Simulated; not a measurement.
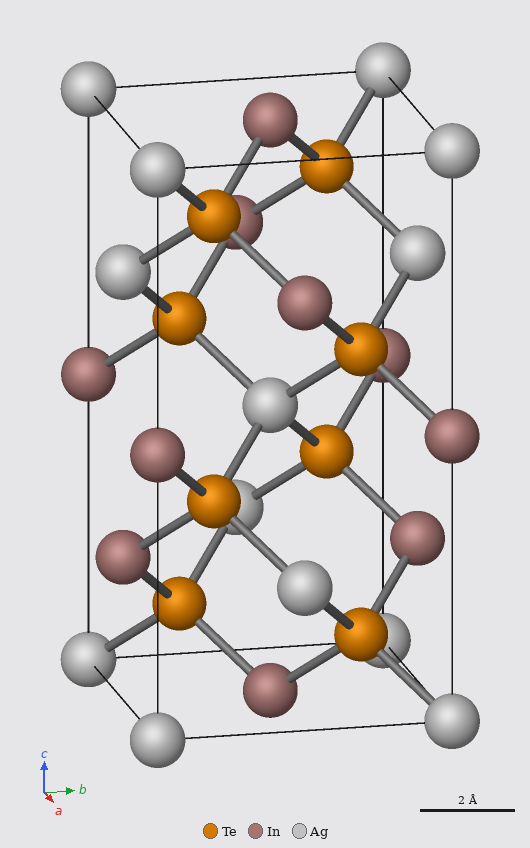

Drawn in the ball-and-stick manner and seen slightly off an axis. The conventional unit cell is outlined; an atom on or near a face, edge or corner is repeated at each equivalent position.

The bonds drawn are Ag–Te up to 3.52 Å, In–Te up to 3.52 Å (cut-off distances).

The composition is InAgTe2.

Question: Structure type?

Answer: Chalcopyrite.

Question: What lies around Te?

Answer: Two In and two Ag in a tetrahedral arrangement (about 2.8 Å to In, 2.8 Å to Ag).

Question: How far does the bonding extend?

Answer: The bonds build a three-dimensional framework.

What is drawn is a structure as deposited in the Crystallography Open Database, scaled to 104.3 % of the listed volume; it hasn't been relaxed. It was run through an electronic-structure code as a DFT input.

Timing: the run behind this (8 atoms in its input) needed 3.4 min on one thread (processor not recorded). The program was a development build.
